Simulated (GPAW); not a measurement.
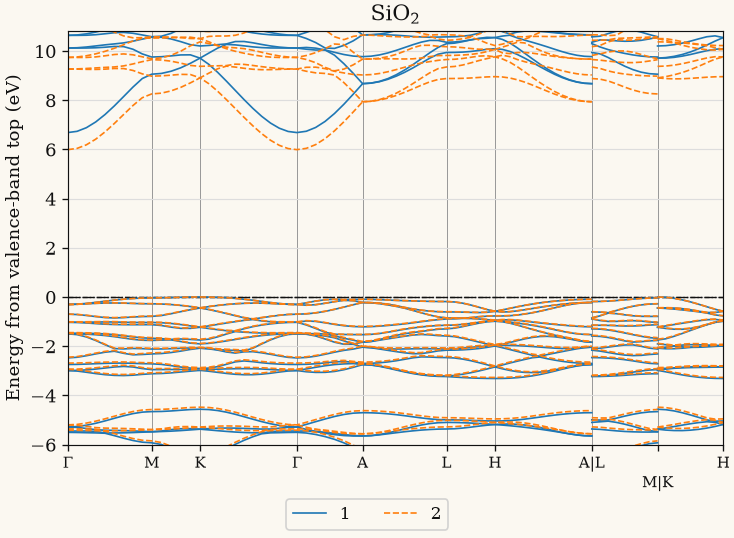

Band structures of SiO2, space group P3_121 (No. 152), 9 atoms in the cell (a = 4.915 Å, c = 5.431 Å (hexagonal axes)), by two methods on the same cell. Each is counted from its own valence-band top.

Q: Which curve is which? The methods: r2SCAN, PBE.

A: 1 is r2SCAN; 2 is PBE. r2SCAN gives a gap of 6.68 eV along the path and PBE gives a gap of 5.99 eV along the path.

Settings. r2SCAN: GPAW PAW data sets (gpaw-data 1.2.1), no spin polarisation, no spin-orbit coupling, 4×4×4 k mesh, 800 eV cutoff, Fermi-Dirac smearing of 0.05 eV (GPAW). PBE: GPAW PAW data sets (gpaw-data 1.2.1), no spin polarisation, no spin-orbit coupling, 4×4×4 k mesh, 800 eV cutoff, Fermi-Dirac smearing of 0.05 eV (GPAW 26.7.0).

The cell is at 9 GPa in PBE and 3 GPa in r2SCAN. LDA, GGA and most meta-GGA functionals understate gaps. r2SCAN: the PAW data sets were made with another functional.

Wall-clock times with 9 atoms in the input: PBE band structure, 7.3 min; r2SCAN band structure, 19 min. They ran on one thread of Arm Neoverse V2. This isn't a like-for-like benchmark. The hosts were shared, so the times are rough.
